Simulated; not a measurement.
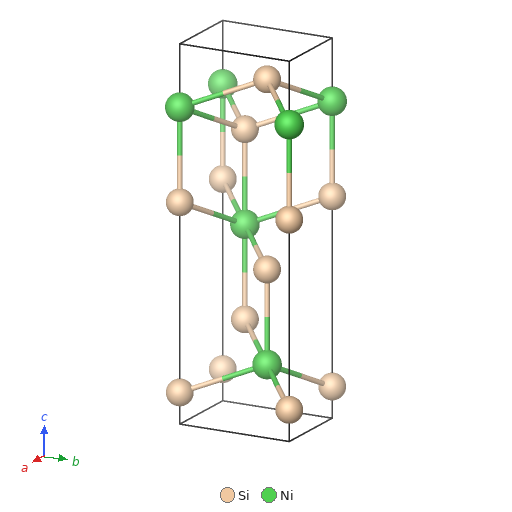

System: Si₂Ni, space group Fm-3m (No. 225). The picture shows the cell.

Starting cell:
```
CELL_PARAMETERS angstrom
2.69570 -2.69570 0.00000
2.69570 0.00000 -2.69570
5.39141 5.39141 5.39141
ATOMIC_POSITIONS crystal
Si 0.66667 0.66667 0.41668
Si 0.00000 0.00000 0.08335
Si 0.33333 0.33333 0.75002
Si 0.66667 0.66667 0.91668
Si 0.00000 0.00000 0.58335
Si 0.33333 0.33333 0.25002
Ni 0.33333 0.33333 0.50002
Ni 0.66667 0.66667 0.16668
Ni 0.00000 0.00000 0.83335
```

Method: rigid opening of a crystal across a plane by lengthening cell vector c along the normal, one cut a cell, unrelaxed, by plane-wave density functional theory with PAW datasets, free energies less that of the undisturbed cell; scalar-relativistic. Level: PBEsol, no spin polarisation.

wave cutoff 420 eV; k mesh 14×14×5; occupations Gaussian; smearing width 0.15 eV; k shift (0, 0, 0) (mesh steps); start relaxed; height of the cut 0 (fraction of cell vector c).

Predict the separation energy and traction against opening. The opening takes the values −0.30, −0.15, 0.00, 0.25, 0.50, 0.75, 1.00, 1.50, 2.00, 3.00, 4.50, 6.00 Å.

The energy levels off at about 2570 mJ/m², the work of separating the two rigid halves, or 1280 mJ/m² for each new face on average. The energy rises on both sides of the starting structure, which is therefore the lowest of these points. The separation energy is 1037.2 mJ/m² at opening −0.30 Å and 2566.4 mJ/m² at 6.00 Å; the lowest computed point is at opening 0.00 Å (0.0 mJ/m²), in a single well. The traction goes from −86 GPa at opening −0.30 Å to 0 GPa at 6.00 Å, not monotonically, with a high of 23 GPa at 0.50 Å. The greatest sampled traction is 22.6 GPa.

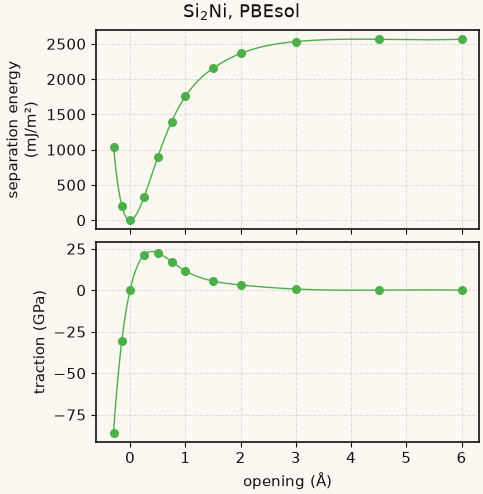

Limits of the calculation: no spin polarisation, a magnetic state may lie lower.

Cost: 12 of the runs behind this (PBEsol single point; inputs of 9 atoms) took 15 to 40 s of wall time each (median 20 s), on 2 threads of Intel Xeon Platinum 8259CL (Skylake/Cascade Lake). Launch command: `dft run input.yaml --threads 2 --pin off --max-ram 5120MiB --backend cpu --events-out ev --progress --plain --runs-dir out`. The hosts were shared, and the program was a development build.
